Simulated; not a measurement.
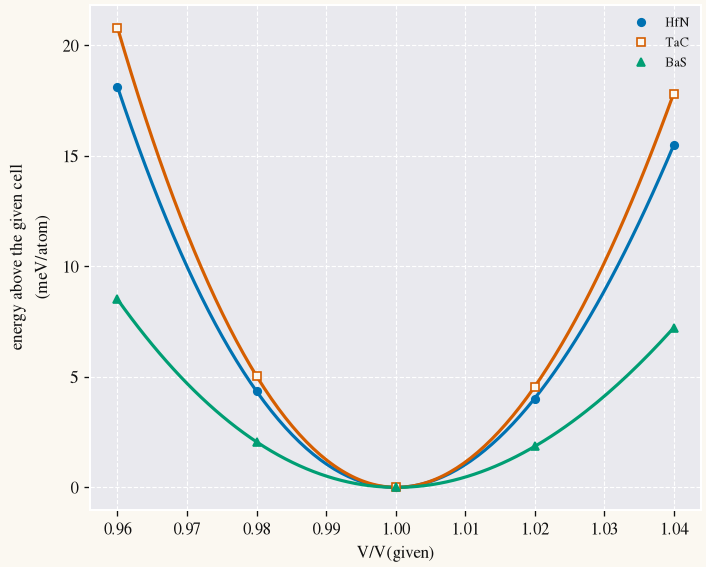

Calculation: plane-wave density functional theory, PAW datasets, Gaussian smearing 0.05 eV: equation of state, the given zero-pressure cell scaled in volume with shape and atoms relaxed (as far as symmetry leaves them free). Level: LDA, no spin polarisation.

| setting | value |
| --- | --- |
| exact exchange fraction | 0 |
| fraction rule | fixed |
| exchange screening | 0 1/Å |
| wave cutoff | 420 eV |

**Figure.** Energy above the given cell against V/V(given), with one curve for each compound, for BaS, HfN and TaC (all in space group Fm-3m (No. 225)).

Settings that differ: HfN: k mesh 10×10×10; TaC: k mesh 10×10×10; BaS: k mesh 6×6×6; V(given) differs: HfN 11.15 Å³/atom, TaC 10.74 Å³/atom, BaS 30.83 Å³/atom.

For HfN, the energy above the given cell is 18.13 meV/atom at V/V(given) 0.96 and 15.48 meV/atom at 1.04; the lowest computed point is at V/V(given) 1.00 (0.00 meV/atom). For TaC, the energy above the given cell is 20.81 meV/atom at V/V(given) 0.96 and 17.82 meV/atom at 1.04; the lowest computed point is at V/V(given) 1.00 (0.00 meV/atom), and no other minimum shows among the points. For BaS, the energy above the given cell is 8.51 meV/atom at V/V(given) 0.96 and 7.22 meV/atom at 1.04; the lowest computed point is at V/V(given) 1.00 (0.00 meV/atom), and no other minimum shows among the points.

Limits of the calculation: no spin-orbit coupling, which matters for these elements.

Timing: 15 of the runs behind this (LDA single point; inputs of 2 atoms) needed 0.46 to 0.74 s of wall time each (median 0.51 s), on 4 threads of Arm Neoverse V1. Launch command: `dft run input.yaml --threads 4 --pin off --max-ram 8192MiB --backend cpu --events-out ev --progress --plain --runs-dir out`. The hosts were shared, so the times are rough. The program was a development build.
